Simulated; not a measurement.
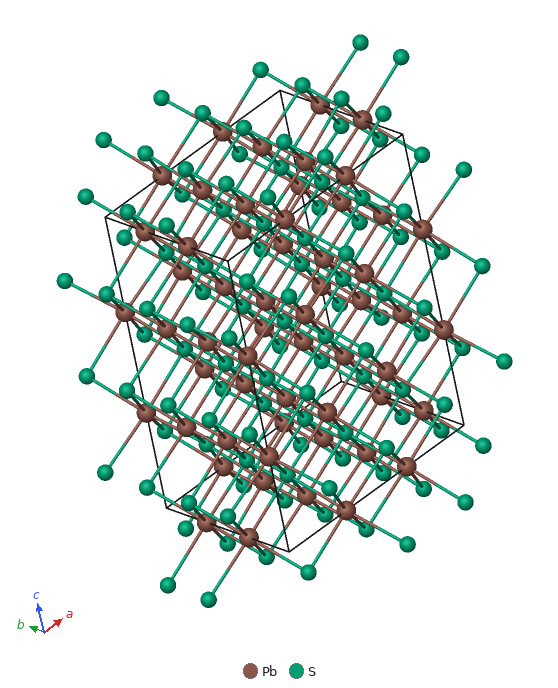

Structure drawing (ball-and-stick), viewed slightly off an axis. Lines trace the edges of the simulation cell. A few atoms beyond the faces are included.

The bonds drawn are Pb–S up to 3.26 Å (cut-off distances).

The composition is Pb₂₆S₂₇.

**To which atoms is each Pb bonded?**

Six S in an octahedral arrangement.

**How do the bonded atoms link up through the crystal?**

The bonds build a three-dimensional framework.

It goes back to a measured structure from the Crystallography Open Database, repeated into a supercell with a point defect put in. The atoms were relaxed in a fixed cell with DFT, PBE, plane-wave PAW, scalar-relativistic.

Cost: a run of the calculation behind this (53 atoms in its input) took 94 s on 4 threads of Arm Neoverse V2, with a peak memory of 6.6 GiB. The host was shared, so the time is rough. The program was a development build.
